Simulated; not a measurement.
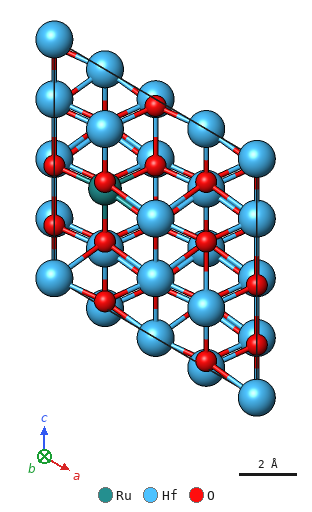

This is the input geometry for a relaxation of a defect cell of composition Hf15RuO32. Style: ball-and-stick. Shown: the cell of the calculation, along the b axis.

Case: Ru on a Hf site (a), charge +0, atoms relaxed at the host's cell.

Method: DFT PBE, scalar-relativistic, plane waves, PAW.

Settings: plane-wave cutoff 420 eV; k-point mesh 2 × 2 × 2; occupations gaussian; smearing width 0.01 eV; mesh shifted by (0.5, 0.5, 0.5); collinear spin; atoms relaxed in a fixed cell; force threshold 0.025 eV/Å; at most 45 steps.

```xyz
48
Lattice="0.0000 7.2086 5.2640 7.2086 0.0000 -5.2640 -7.2086 0.0000 -5.2640" Properties=species:S:1:pos:R:3 pbc="T T T"
Ru   -1.8022    1.8022   -2.6320
Hf    5.4065    5.4065   -2.6320
Hf    1.8022    1.8022   -2.6320
Hf   -5.4065    1.8022   -2.6320
Hf    1.8022    5.4065   -2.6320
Hf   -5.4065    5.4065   -2.6320
Hf    5.4065    1.8022   -2.6320
Hf   -1.8022    5.4065   -2.6320
Hf    0.0000    3.6043    0.0000
Hf    0.0000    0.0000    0.0000
Hf   -3.6043    3.6043   -5.2640
Hf    3.6043    3.6043   -5.2640
Hf    3.6043    0.0000   -5.2640
Hf   -3.6043    0.0000   -5.2640
Hf    0.0000    3.6043   -5.2640
Hf    0.0000    0.0000   -5.2640
O    -3.6043    1.8022   -1.6147
O     3.6043    5.4065   -1.6147
O     0.0000    1.8022   -1.6147
O     0.0000    1.8022   -6.8787
O     0.0000    5.4065   -1.6147
O     0.0000    5.4065    3.6493
O     3.6043    1.8022   -1.6147
O    -3.6043    5.4065   -1.6147
O    -1.8022    3.6043   -1.0173
O     5.4065    0.0000   -6.2812
O     1.8022    3.6043   -1.0173
O     1.8022    3.6043   -6.2812
O     1.8022    0.0000   -6.2812
O    -5.4065    0.0000   -6.2812
O    -1.8022    3.6043   -6.2812
O    -1.8022    0.0000   -6.2812
O    -1.8022    3.6043   -3.6493
O    -1.8022    0.0000   -3.6493
O     1.8022    3.6043   -3.6493
O    -5.4065    3.6043   -3.6493
O     1.8022    0.0000   -8.9132
O     1.8022    0.0000   -3.6493
O     5.4065    3.6043   -3.6493
O    -1.8022    0.0000   -8.9132
O    -3.6043    1.8022   -4.2467
O    -3.6043    5.4065    1.0173
O     0.0000    1.8022   -4.2467
O     0.0000    1.8022    1.0173
O     0.0000    5.4065   -4.2467
O     0.0000    5.4065    1.0173
O     3.6043    1.8022   -4.2467
O     3.6043    5.4065    1.0173
```

> What does the optimiser find from here?

The largest moves, 0.12 Å, are those of O17, O19, O33 and O34. O33 goes along [−3 −1 −1]. Largest moves by element: O 0.12 Å, Hf 0.06 Å. Ru stays in place. The cell doesn't change. Among the contacts that change: Hf2–O26 2.420 → 2.281 Å, Ru1–O17 2.069 → 1.991 Å, Hf5–O27 2.420 → 2.484 Å, Hf2–O42 2.420 → 2.359 Å. Among the angles between lasting bonds that change: Hf10–O26–Hf13 121.1° → 116.6°, Hf2–O26–Hf10 109.1° → 113.2°, Hf2–O18–Hf13 109.1° → 105.5°. Over 7 geometry steps the energy falls by 0.308 eV per cell of the calculation. Largest force component: 0.96 eV/Å at the start, 0.0056 eV/Å at the end. The program noted that the starting moments weren't kept. The run took 8.8 min on 4 threads of Oxide Virtual Turin-like Processor (Zen 5), on a shared host, peak memory 4.1 GiB.

The end point in the same view:

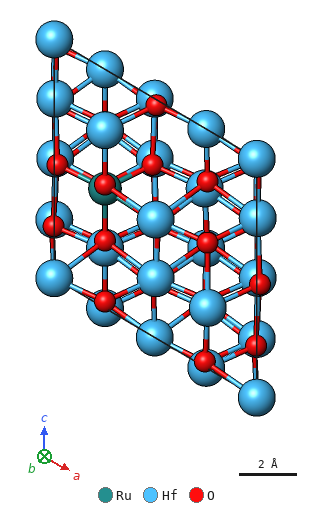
